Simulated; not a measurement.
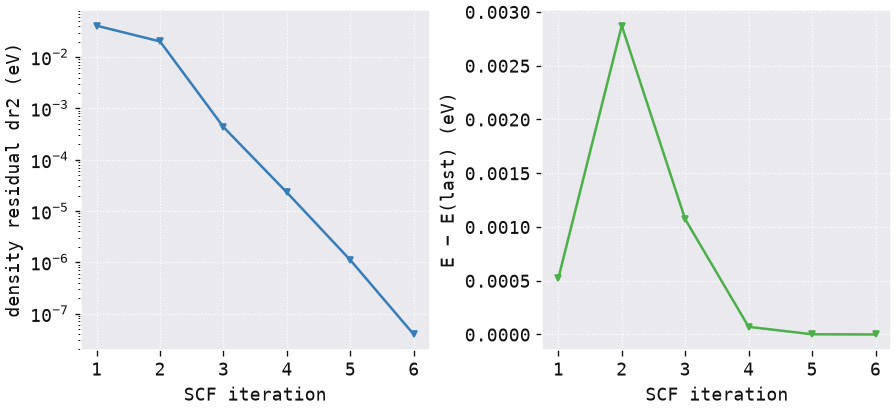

The plot shows the SCF iterations of a calculation: density residual dr2, Harris–Foulkes energy less its last value. The starting density is a sum of atomic densities corrected by a trained network.

Al (1 atom in the cell), run with an electronic-structure code.

```
crystal:
  lattice:
    - [-3.03572971, 3.03572971, 2.91430053]
    - [3.03572971, -3.03572971, 2.91430053]
    - [3.03572971, 3.03572971, -2.91430053]
  atoms:
    - { symbol: Al, position: [0.0, 0.0, 0.0] }
basis:
  ecutwfc: 420
kpoints:
  mp_grid: { grid: [26, 26, 26] }
hamiltonian:
  xc: pbesol
scf:
  occupations: { method: gaussian, width: 0.15 }
  max_iter: 60
output:
  forces: true
  eigenvalues: true
  stress: true
```

Launched with:
```bash
dft run input.yaml --threads 2 --pin off --max-ram 5120MiB --backend cpu --events-out ev --progress --plain --runs-dir out
```

Question: Was self-consistency reached?

Answer: The run converged; it took 6 iterations. The residual falls at every step. From the first spectrum the program read the system as a metal and chose the Kerker preconditioner.

Question: What is the residual at the start and at the end?

Answer: It starts near 0.04 and ends near 4 × 10⁻⁸ eV.

Question: Is anything amiss with this input?

Answer: The input holds a fault (a lattice typed in bohr). The SCF closed all the same, which doesn't make the results meaningful for the real system.

The run behind this took 22 s on 2 threads of Arm Neoverse V2, with a peak memory of 1.2 GiB. The host was shared with other jobs. The program was a development build.
